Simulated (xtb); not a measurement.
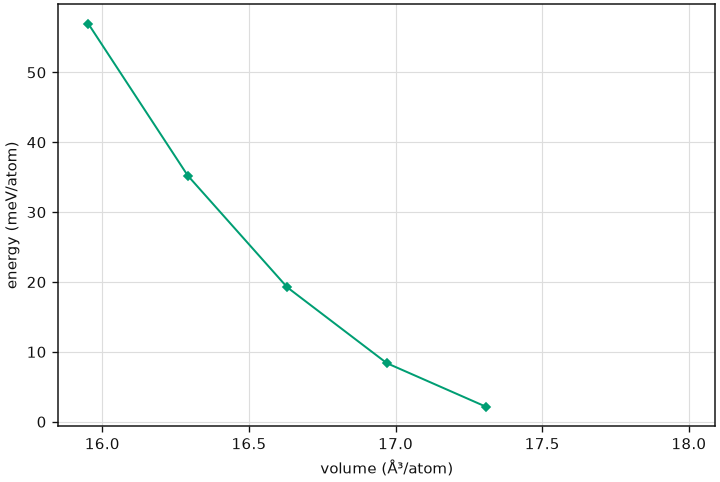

The figure shows the energy against volume for MoAs₂, space group C2/m (No. 12).

Structure:
```yaml
crystal:
  lattice:
    - [4.53498, -1.66230, 0.00000]
    - [4.53498, 1.66230, 0.00000]
    - [-3.79927, 0.00000, 6.75334]
  atoms:
    - { symbol: Mo, position: [0.65403, 0.65403, 0.70233] }
    - { symbol: Mo, position: [0.34597, 0.34597, 0.29767] }
    - { symbol: As, position: [0.09710, 0.09710, 0.39484] }
    - { symbol: As, position: [0.90290, 0.90290, 0.60516] }
    - { symbol: As, position: [0.35432, 0.35432, 0.96833] }
    - { symbol: As, position: [0.64568, 0.64568, 0.03167] }
```

Method: interatomic potential or force field; energies at scaled volumes of the given cell, shape and fractions fixed, counted from the fit's minimum, third-order Birch-Murnaghan fit (xtb 6.7.1).

method GFN-FF; potentials GFN FF.

The points at volume 17.65 Å³/atom and 17.99 Å³/atom are left out of the plot. What values does the calculation give there?

```json
{"volume (Å³/atom)": "17.65", "energy (meV/atom)": "-0.02"}
{"volume (Å³/atom)": "17.99", "energy (meV/atom)": "1.59"}
```

Note: periodic GFN-FF energy per atom depends on the supercell; shape and atomic fractions are frozen while scaling, which makes layered, chain and framework solids too stiff.

The xtb run behind this took 0.25 s (wall time) on one thread of Arm Neoverse V1. Command: `xtb POSCAR --gfnff --grad`. The host was shared with other jobs.
